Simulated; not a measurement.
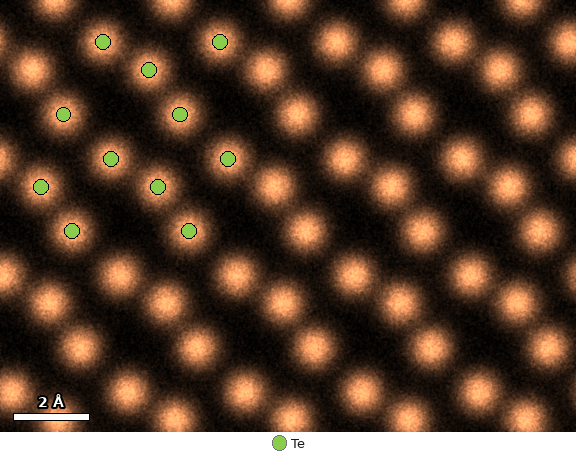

Dark-field STEM-like image of Te (P3_121, No. 152) along [121]. Simulated incoherent Z contrast: every atom adds Z^1.8 spread by a probe of 0.84 Å full width; channelling and multiple scattering are left out. The probe carries 25 % of its weight in a tail 2.5 times as wide. Shot noise was added. Model: coordinates from a relaxation with DFT, LDA (PW92), plane waves (420 eV) with PAW, scalar-relativistic.

Coloured dots in one corner mark the columns of the model.

Q: What can be read from this image?

A: The columns repeat on a centred rectangular net of 4.30 × 4.63 Å (plane group cm). All columns are alike (Te). The shortest distance between visible columns is 1.46 Å in projection. Along the beam the structure repeats every 9.50 Å (by the cell; the image doesn't show it).

The run behind this (3 atoms in its input) took 23 s of wall time on 2 threads (processor not recorded). The program was a development build.
